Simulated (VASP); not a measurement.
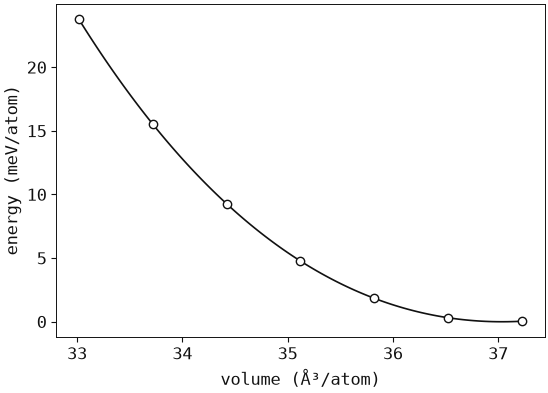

The picture above shows the energy against volume for RbBr, space group Pm-3m (No. 221).

Starting cell:
```
Rb Br
1.0
     4.12608    0.00000    0.00000
     0.00000    4.12608    0.00000
     0.00000    0.00000    4.12608
Rb Br
1 1
Direct
  0.00000 0.00000 0.00000
  0.50000 0.50000 0.50000
```

Calculation (VASP 6.6.1): plane-wave DFT, no spin polarisation; energies at scaled volumes of the given cell, shape and fractions fixed, counted from the fit's minimum, third-order Birch-Murnaghan fit. Level: PBE.

| setting | value |
| --- | --- |
| k mesh | 7×7×7 |
| occupations | Fermi–Dirac |
| smearing width | 0.05 eV |
| potentials | VASP PAW PBE potentials, recommended |
| wave cutoff | 520 eV |

From this curve and the settings, what does the calculation give for the pressure at the same points?

The pressure falls from 2.12 GPa at volume 33.01 Å³/atom to −0.07 GPa at 37.23 Å³/atom.

| volume (Å³/atom) | pressure (GPa) |
| --- | --- |
| 33.01 | 2.12 |
| 33.72 | 1.64 |
| 34.42 | 1.22 |
| 35.12 | 0.84 |
| 35.82 | 0.50 |
| 36.53 | 0.20 |
| 37.23 | −0.07 |

Wall times with 2 atoms in the input: PBE single point, 6.6 s; PBE equation of state (7 runs), 7.1 to 55 s each. They ran on one MPI rank of Intel Xeon 6975P-C (Granite Rapids). Launch command: `mpirun -np 1 vasp_std > vasp.out`. The times give a sense of scale, and aren't a controlled comparison. The hosts were shared with other jobs.
